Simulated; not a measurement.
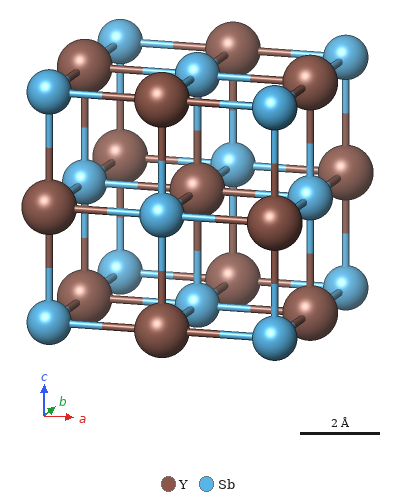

Lattice vibrations of crystalline YSb, space group Fm-3m (No. 225), at the zone centre. The picture is a ball-and-stick view of the conventional cell (4 times the calculation's cell), seen slightly off an axis. Lengths and directions refer to the drawn axes.

Method: DFT LDA, scalar-relativistic, plane waves, PAW. (plane-wave cutoff 420 eV; k-point mesh 12 × 12 × 12; occupations fermi dirac; smearing width 0.15 eV; no spin polarisation)

The frequencies depend somewhat on the k-mesh and the smearing.

Give the spectrum at this point.

Answer. The calculation's cell holds 2 atoms, so there are 3 optical modes, in 1 level. The optical modes span T₁u. No level is unstable.

| level | symmetry | frequency (cm⁻¹) | activity |
| --- | --- | --- | --- |
| 1 | T₁u | 174 | infrared-active |

In this calculation the crystal has no gap, so free carriers would screen its infrared response.

The modes drawn as arrows (one member of each degenerate set):

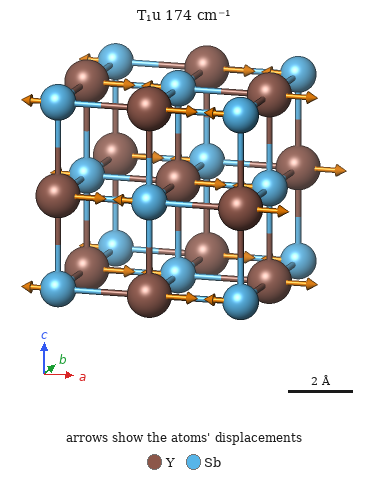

Time and hardware: a run of the LDA phonon calculation behind this needed 33 s of wall time on one thread of Intel Xeon Platinum 8488C (Sapphire Rapids), with a peak memory of 0.76 GiB. The host was shared, and the program was a development build.
